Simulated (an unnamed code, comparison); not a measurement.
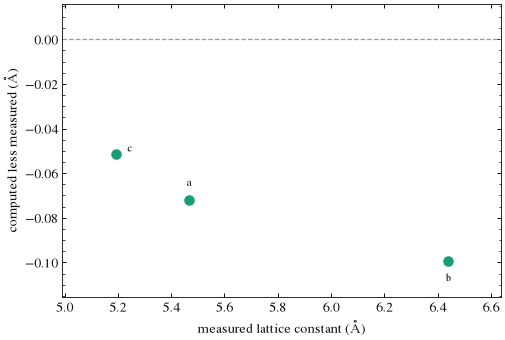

Comparison of calculated and measured values of the lattice constant for ZnGeN₂, space group Pna2_1 (No. 33). The deviations are plotted against the measured values.

The measurement: x-ray diffraction; bulk crystal.

The mean deviation, computed less measured, is −0.074 Å and the mean absolute deviation 0.074 Å; every computed value is too low. The largest miss is that of b: 6.340 computed against 6.440 Å measured. The values, computed (measured): b 6.340 (6.440); a 5.395 (5.467); c 5.139 (5.191).

Calculation (unnamed code): density functional and related methods for the ideal system with static nuclei, beside a published experiment.

- method: LDA
- wave cutoff: 420 eV
- k mesh: 6x4x6

Notes kept with the whole set of runs made for this paper; some concern runs or levels that aren't shown here:
- Finished on this crystal but giving none of the quantities compared: PBE+SOC.

Cost: 6 of the runs behind this (unnamed code; inputs of 16 atoms) took 11 s to 3.7 min of wall time each (median 1.7 min), on 4 to 8 threads of Intel Xeon Platinum 8259CL (Skylake/Cascade Lake) or Intel Xeon at 2.7 GHz. The hosts were shared with other jobs. The unnamed code was a development build.
